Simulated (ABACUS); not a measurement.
**Band-structure run, with input and output: Cr (part 2 of 3)**

Continued. System: Cr (1 atom in the cell). Method: Kohn-Sham DFT of a periodic cell, r2SCAN, SG15 ONCV 1.2 PBE, spin-polarised (ABACUS 3.10.1); cutoff 1360.57 eV, 9×9×9 k-mesh, fermi-dirac of 0.05 eV, collinear spins. The structure derives from a Materials Project entry.

Geometry of the input (Å; fractional positions):
```
-1.4844  1.4844  1.4844
1.4844  -1.4844  1.4844
1.4844  1.4844  -1.4844
Cr 0.0000  0.0000  0.0000
```

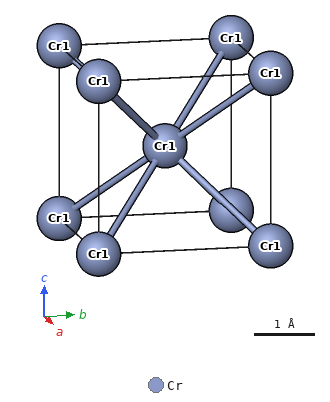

**Figure 1.** The structure (ball-and-stick view of the cell 2 times as large as that of the calculation, set on its symmetry axes, seen slightly off an axis; atoms are numbered from 1 in the order of the input).

### What the program printed, continued
```
----------------------------------------------------------
 E_KohnSham     -167.4577400291      -2278.3794385989
 E_Harris       -168.3658204465      -2290.7345065173
 E_Fermi        1.3119863666         17.8504902839
----------------------------------------------------------

 LCAO ALGORITHM --------------- ION=   1  ELEC=   3--------------------------------
          total magnetism (Bohr mag/cell) = 0.543508
       absolute magnetism (Bohr mag/cell) = 0.683251
                        nelec for spin up = 7.27175
                      nelec for spin down = 6.72825

 Density error is 0.0286089481029
----------------------------------------------------------
     Energy           Rydberg                 eV
----------------------------------------------------------
 E_KohnSham     -167.4833562350      -2278.7279649599
 E_Harris       -167.8527166757      -2283.7533715693
 E_Fermi        1.2963061227         17.6371496214
----------------------------------------------------------

 LCAO ALGORITHM --------------- ION=   1  ELEC=   4--------------------------------
          total magnetism (Bohr mag/cell) = 0.124155
       absolute magnetism (Bohr mag/cell) = 0.250963
                        nelec for spin up = 7.06208
                      nelec for spin down = 6.93792

 Density error is 0.0147521000136
----------------------------------------------------------
     Energy           Rydberg                 eV
----------------------------------------------------------
 E_KohnSham     -167.5044984100      -2279.0156190081
 E_Harris       -167.3496552188      -2276.9088693106
 E_Fermi        1.2788997340         17.4003235527
----------------------------------------------------------

 LCAO ALGORITHM --------------- ION=   1  ELEC=   5--------------------------------
          total magnetism (Bohr mag/cell) = -0.00240369
       absolute magnetism (Bohr mag/cell) = 0.0245272
                        nelec for spin up = 6.9988
                      nelec for spin down = 7.0012

 Density error is 0.00561771531204
----------------------------------------------------------
     Energy           Rydberg                 eV
----------------------------------------------------------
 E_KohnSham     -167.5105024442      -2279.0973080838
 E_Harris       -167.5346454447      -2279.4257904583
 E_Fermi        1.2945625120         17.6134265802
----------------------------------------------------------

 LCAO ALGORITHM --------------- ION=   1  ELEC=   6--------------------------------
          total magnetism (Bohr mag/cell) = -0.0296924
       absolute magnetism (Bohr mag/cell) = 0.0576698
                        nelec for spin up = 6.98515
                      nelec for spin down = 7.01485

 Density error is 0.00298072796506
----------------------------------------------------------
     Energy           Rydberg                 eV
----------------------------------------------------------
 E_KohnSham     -167.5109782269      -2279.1037814392
 E_Harris       -167.5620550814      -2279.7987176962
 E_Fermi        1.2946375619         17.6144476868
----------------------------------------------------------

 LCAO ALGORITHM --------------- ION=   1  ELEC=   7--------------------------------
          total magnetism (Bohr mag/cell) = -0.0324038
       absolute magnetism (Bohr mag/cell) = 0.0398654
                        nelec for spin up = 6.9838
                      nelec for spin down = 7.0162

 Density error is 0.00165984664875
----------------------------------------------------------
     Energy           Rydberg                 eV
----------------------------------------------------------
 E_KohnSham     -167.5111267797      -2279.1058026041
 E_Harris       -167.5016797149      -2278.9772686935
 E_Fermi        1.2930678059         17.5930900611
----------------------------------------------------------

 LCAO ALGORITHM --------------- ION=   1  ELEC=   8--------------------------------
          total magnetism (Bohr mag/cell) = -0.00218708
       absolute magnetism (Bohr mag/cell) = 0.00966728
                        nelec for spin up = 6.99891
                      nelec for spin down = 7.00109

 Density error is 0.000980931622864
----------------------------------------------------------
     Energy           Rydberg                 eV
----------------------------------------------------------
 E_KohnSham     -167.5111879885      -2279.1066353929
 E_Harris       -167.5392195577      -2279.4880244584
 E_Fermi        1.2942166602         17.6087210253
----------------------------------------------------------

 LCAO ALGORITHM --------------- ION=   1  ELEC=   9--------------------------------
          total magnetism (Bohr mag/cell) = -0.00574099
       absolute magnetism (Bohr mag/cell) = 0.00947778
                        nelec for spin up = 6.99713
                      nelec for spin down = 7.00287

 Density error is 0.000317080037124
----------------------------------------------------------
     Energy           Rydberg                 eV
----------------------------------------------------------
 E_KohnSham     -167.5111951363      -2279.1067326432
 E_Harris       -167.5158867684      -2279.1705655737
 E_Fermi        1.2935640997         17.5998424837
----------------------------------------------------------

 LCAO ALGORITHM --------------- ION=   1  ELEC=  10--------------------------------
          total magnetism (Bohr mag/cell) = -0.00348019
       absolute magnetism (Bohr mag/cell) = 0.00477881
                        nelec for spin up = 6.99826
                      nelec for spin down = 7.00174

 Density error is 9.91355469765e-05
----------------------------------------------------------
     Energy           Rydberg                 eV
----------------------------------------------------------
 E_KohnSham     -167.5111968486      -2279.1067559404
 E_Harris       -167.5127825924      -2279.1283310914
 E_Fermi        1.2934721399         17.5985913067
----------------------------------------------------------

 LCAO ALGORITHM --------------- ION=   1  ELEC=  11--------------------------------
          total magnetism (Bohr mag/cell) = -0.00181073
       absolute magnetism (Bohr mag/cell) = 0.00223504
                        nelec for spin up = 6.99909
                      nelec for spin down = 7.00091

 Density error is 4.50088151589e-05
----------------------------------------------------------
     Energy           Rydberg                 eV
----------------------------------------------------------
 E_KohnSham     -167.5111974950      -2279.1067647356
 E_Harris       -167.5115681491      -2279.1118077427
 E_Fermi        1.2934344805         17.5980789250
----------------------------------------------------------

 LCAO ALGORITHM --------------- ION=   1  ELEC=  12--------------------------------
          total magnetism (Bohr mag/cell) = -0.00129908
       absolute magnetism (Bohr mag/cell) = 0.00160041
                        nelec for spin up = 6.99935
                      nelec for spin down = 7.00065

 Density error is 3.28197580272e-05
----------------------------------------------------------
     Energy           Rydberg                 eV
----------------------------------------------------------
 E_KohnSham     -167.5111982160      -2279.1067745452
 E_Harris       -167.5115029701      -2279.1109209370
 E_Fermi        1.2934325660         17.5980528763
----------------------------------------------------------

 LCAO ALGORITHM --------------- ION=   1  ELEC=  13--------------------------------
          total magnetism (Bohr mag/cell) = -3.08558e-05
       absolute magnetism (Bohr mag/cell) = 8.38548e-05
                        nelec for spin up = 6.99998
                      nelec for spin down = 7.00002

 Density error is 4.29755454764e-06
----------------------------------------------------------
     Energy           Rydberg                 eV
----------------------------------------------------------
 E_KohnSham     -167.5111983839      -2279.1067768293
 E_Harris       -167.5111853451      -2279.1065994280
 E_Fermi        1.2934268746         17.5979754405
----------------------------------------------------------

 LCAO ALGORITHM --------------- ION=   1  ELEC=  14--------------------------------
          total magnetism (Bohr mag/cell) = -3.05643e-06
       absolute magnetism (Bohr mag/cell) = 4.17467e-05
                        nelec for spin up = 7
                      nelec for spin down = 7

 Density error is 2.03940529639e-06
----------------------------------------------------------
     Energy           Rydberg                 eV
----------------------------------------------------------
 E_KohnSham     -167.5111983876      -2279.1067768799
 E_Harris       -167.5112058600      -2279.1068785475
 E_Fermi        1.2934280130         17.5979909300
----------------------------------------------------------

 LCAO ALGORITHM --------------- ION=   1  ELEC=  15--------------------------------
          total magnetism (Bohr mag/cell) = -1.1216e-06
       absolute magnetism (Bohr mag/cell) = 2.73357e-05
                        nelec for spin up = 7
                      nelec for spin down = 7

 Density error is 1.40678417934e-06
----------------------------------------------------------
     Energy           Rydberg                 eV
----------------------------------------------------------
 E_KohnSham     -167.5111983897      -2279.1067769082
 E_Harris       -167.5111988490      -2279.1067831577
 E_Fermi        1.2934280021         17.5979907811
----------------------------------------------------------

 LCAO ALGORITHM --------------- ION=   1  ELEC=  16--------------------------------
          total magnetism (Bohr mag/cell) = -5.6175e-06
       absolute magnetism (Bohr mag/cell) = 7.34484e-06
                        nelec for spin up = 7
                      nelec for spin down = 7

 Density error is 3.09524228179e-07
----------------------------------------------------------
     Energy           Rydberg                 eV
----------------------------------------------------------
 E_KohnSham     -167.5111983896      -2279.1067769076
 E_Harris       -167.5111984641      -2279.1067779200
 E_Fermi        1.2934282120         17.5979936375
----------------------------------------------------------

 LCAO ALGORITHM --------------- ION=   1  ELEC=  17--------------------------------
          total magnetism (Bohr mag/cell) = -8.29204e-06
       absolute magnetism (Bohr mag/cell) = 1.09536e-05
                        nelec for spin up = 7
                      nelec for spin down = 7

 Density error is 1.83763777523e-07
----------------------------------------------------------
     Energy           Rydberg                 eV
----------------------------------------------------------
 E_KohnSham     -167.5111983898      -2279.1067769102
 E_Harris       -167.5111984326      -2279.1067774925
 E_Fermi        1.2934281692         17.5979930552
----------------------------------------------------------

 LCAO ALGORITHM --------------- ION=   1  ELEC=  18--------------------------------
          total magnetism (Bohr mag/cell) = -4.2527e-07
       absolute magnetism (Bohr mag/cell) = 1.12694e-06
                        nelec for spin up = 7
                      nelec for spin down = 7

 Density error is 5.04752120543e-08
----------------------------------------------------------
     Energy           Rydberg                 eV
```

The command was `OMP_NUM_THREADS=1 mpirun -np 4 abacus > log`.
